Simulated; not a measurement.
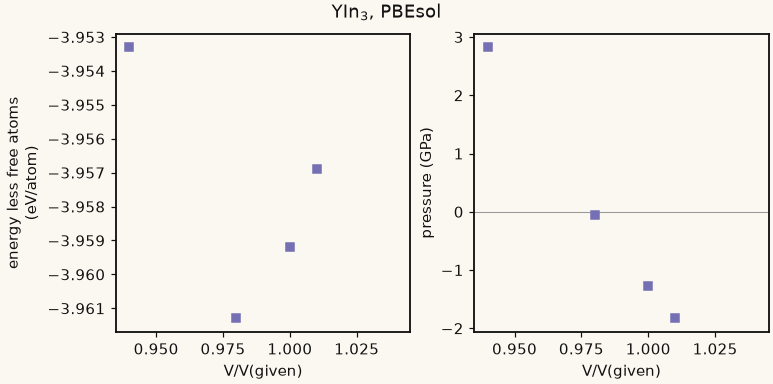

The plot gives the computed energy less free atoms and pressure against V/V(given) for YIn₃, space group Pm-3m (No. 221).

Cell as given: a = 4.600 Å, b = 4.600 Å, c = 4.600 Å, α = 90.00°, β = 90.00°, γ = 90.00°; 4 atoms.

Method: periodic Kohn-Sham DFT of a crystal at fixed atoms, scaled to the stated factor times the given cell; pressure positive in compression, energy less spherical unpolarised free atoms. Level: PBEsol.

method all-electron LAPW; relativity scalar; k mesh 8×8×8; occupations Fermi–Dirac; smearing width 0.08 eV; basis error target 1 (meV/atom); nucleus Gaussian.

V(given) is 24.33 Å³/atom.

The point at V/V(given) 1.04 is left out of the plot. What does the calculation give there?

| V/V(given) | energy less free atoms (eV/atom) | pressure (GPa) |
| --- | --- | --- |
| 1.04 | −3.9450 | −3.320 |

Run times: 5 timed runs behind this (inputs of 4 atoms) took 42 to 65 s of wall time each (median 43 s), on one thread of Arm Neoverse V2. The hosts were shared, and the program was a development build.
